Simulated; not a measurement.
Cell and atoms:

```
CELL_PARAMETERS angstrom
3.67734 0.00000 0.00000
0.00000 3.67734 0.00000
0.00000 0.00000 3.67734
ATOMIC_POSITIONS crystal
Ni 0.00000 0.00000 0.00000
H 0.50000 0.00000 0.00000
Ni 0.00000 0.50000 0.50000
H 0.50000 0.50000 0.50000
Ni 0.50000 0.00000 0.50000
H 0.00000 0.00000 0.50000
Ni 0.50000 0.50000 0.00000
H 0.00000 0.50000 0.00000
```

Q: Give a crystallographic description of this input.

A: This is NiH. Space group: Fm-3m (No. 225). Lattice: face-centred cubic. This arrangement goes by the name rock salt (NaCl type). Counting shared atoms by their share gives 4 Ni, 4 H, or 8 atoms. Around each Ni lie six H in an octahedral arrangement at 1.84 Å. About every H there are six Ni in an octahedral arrangement at 1.84 Å. Some metal-metal contacts may not be counted. The bonds build a three-dimensional framework.

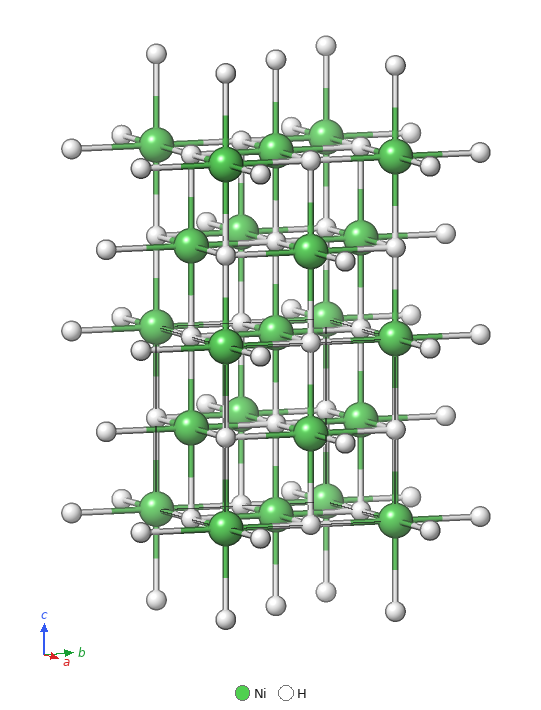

This ball-and-stick model is shown slightly off an axis. 1×1×2 cells are drawn; the solid outline is the conventional unit cell. Some atoms of the next cells are drawn as well. Colours: nickel green, hydrogen white.

The structure comes from a structure listed in the Materials Project. Earlier steps of the study may have refined or changed the cell and positions. The program was used for an electronic-structure calculation on it.

Run time: the PBE+D3(BJ) single point behind this (2 atoms in its input) took 0.62 s of wall time on one thread of Arm Neoverse V2, with a peak memory of 0.25 GiB. The command was `dft run input.yaml --threads 1 --pin off --max-ram 2048MiB --backend cpu --events-out ev --progress --plain --runs-dir out`. The host was shared, so the time is rough. The program was a development build.
